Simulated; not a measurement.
Hf₁₂S₃₅: several calculations on one system

**1. Relaxation**

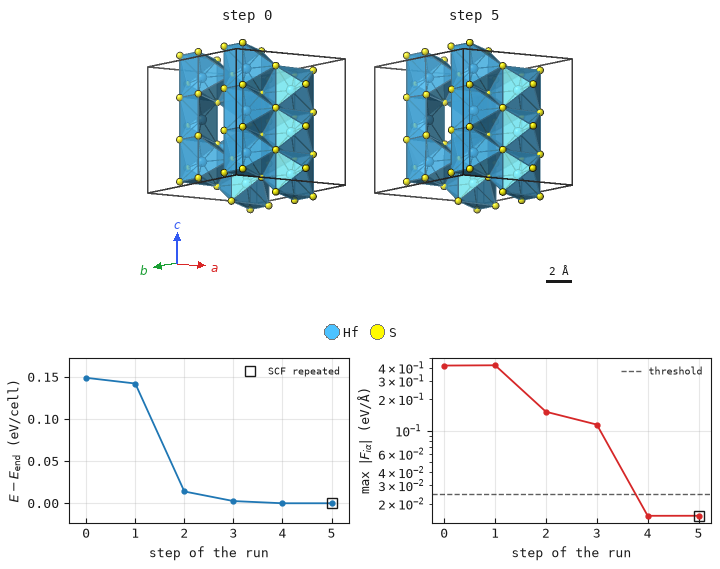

First and last geometry of a relaxation of a defect cell of composition Hf$_{12}$S$_{35}$, with the history of the run. Style: polyhedral. Shown: the cell of the calculation, from a free direction.

Case: S vacancy (site e), charge +0, atoms relaxed at the host's cell.

Level of theory: DFT PBEsol, scalar-relativistic, plane waves, PAW. (plane-wave cutoff 420 eV; k-point mesh 2 × 2 × 2; occupations gaussian; smearing width 0.01 eV; mesh shifted by (0.5, 0.5, 0.5); no spin polarisation; atoms relaxed in a fixed cell; force threshold 0.025 eV/Å; at most 45 steps)

Read the history and describe the run.

It converged. The largest moves, 0.11 Å, are those of S atoms. By element the largest moves are S 0.11 Å, Hf 0.05 Å. The cell doesn't change. Near-neighbour distances that change, for instance: Hf–S 2.674 → 2.631 Å, Hf–S 2.578 → 2.535 Å, Hf–S 2.673 → 2.711 Å, S–S 2.092 → 2.123 Å. The energy falls by 0.149 eV per cell of the calculation in 4 accepted moves (5 points after the start). The largest force component goes from 0.42 to 0.015 eV/Å. 1 step only repeated the SCF at the same geometry.

**2. Relaxation**

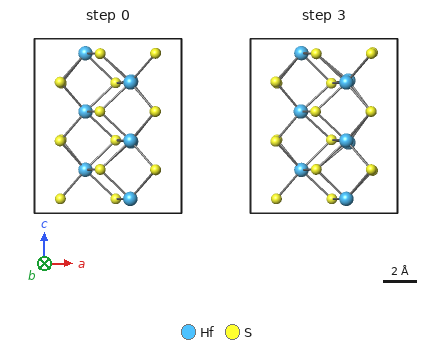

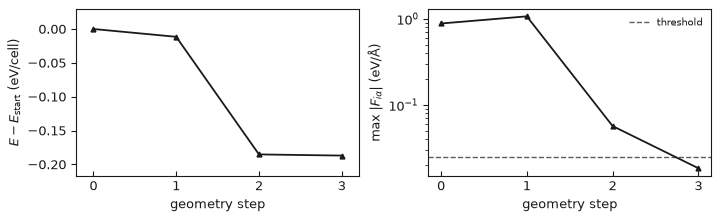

First and last geometry of a relaxation of a defect cell of composition Hf12S35 (cell charge +2), with the history of the run. A ball-and-stick model of the cell of the calculation, seen along the b axis.

Case: S vacancy (site e), charge +2, atoms relaxed at the host's cell.

Theory: DFT PBEsol, scalar-relativistic, plane waves, PAW. (plane-wave cutoff 420 eV; k-point mesh 2 × 2 × 2; occupations gaussian; smearing width 0.01 eV; mesh shifted by (0.5, 0.5, 0.5); no spin polarisation; atoms relaxed in a fixed cell; force threshold 0.025 eV/Å; at most 45 steps)

Question: Read the history and describe the run.

Answer: It converged. Over 3 geometry steps the energy falls by 0.187 eV per cell of the calculation. The largest force component goes from 0.89 to 0.019 eV/Å. The largest moves, 0.098 Å, are those of Hf atoms. By element the largest moves are Hf 0.098 Å, S 0.064 Å. The cell stays as it was. Near-neighbour distances that change, for instance: Hf–Hf 3.515 → 3.455 Å, Hf–S 2.584 → 2.533 Å, Hf–S 2.728 → 2.766 Å, Hf–S 2.533 → 2.502 Å. Bond angles that change, for instance: Hf–S–Hf 109.5° → 114.6°, Hf–S–Hf 109.3° → 114.4°, Hf–S–Hf 91.5° → 95.3°.

Limits of the set-up: the cell is charged, on a uniform background, and energies carry no finite-size correction.

**3. Defect**

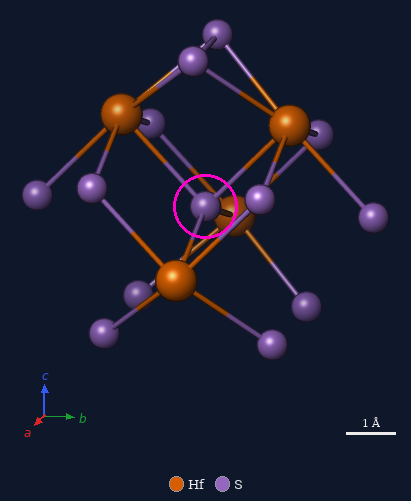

Perfect HfS₃. Style: ball-and-stick. Shown: the atoms within 3.8 Å of one point, slightly off an axis.

All numbers below come from an electronic-structure code, DFT PBEsol, scalar-relativistic, plane waves, PAW. (plane-wave cutoff 420 eV; k-point mesh 2 × 2 × 2; occupations gaussian; smearing width 0.01 eV; mesh shifted by (0.5, 0.5, 0.5); collinear spin) The cell is small and the k-mesh coarse, so the numbers are rough. A uniform background neutralises the charged cell. The axes drawn are those of the host's conventional cell.

A sulfur atom is taken out (a vacancy) at the ringed place, in charge state +1. The supercell has 48 sites, and the atoms are relaxed at the host's cell.

> Predict the relaxed surroundings of the defect.

Around the empty S site the host had 4 Hf at 2.57 to 2.67 Å; after relaxation the nearest atoms are 4 Hf at 2.64 to 2.76 Å. Of the host's atoms, a hafnium atom moves furthest from its site, by 0.09 Å. The cell's net moment is 1.00 μB.

The relaxed defect, seen from the same direction:

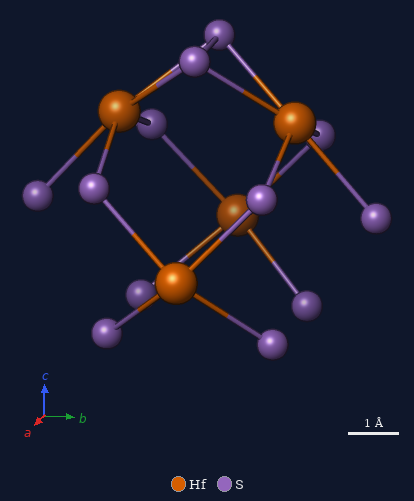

Wall time of the runs, where recorded: PBEsol single point (48 atoms), 22 s; PBEsol relaxation (3 runs, 47 atoms), 2.1 to 7.9 min each. They ran on 4 threads of Intel Xeon Platinum 8488C (Sapphire Rapids). Launch command: `dft run input.yaml --threads 4 --pin off --max-ram 10240MiB --backend cpu --events-out ev --progress --plain --runs-dir out`. The times give a sense of scale, and aren't a controlled comparison. The machines were shared, so the times are rough. The program was a development build.
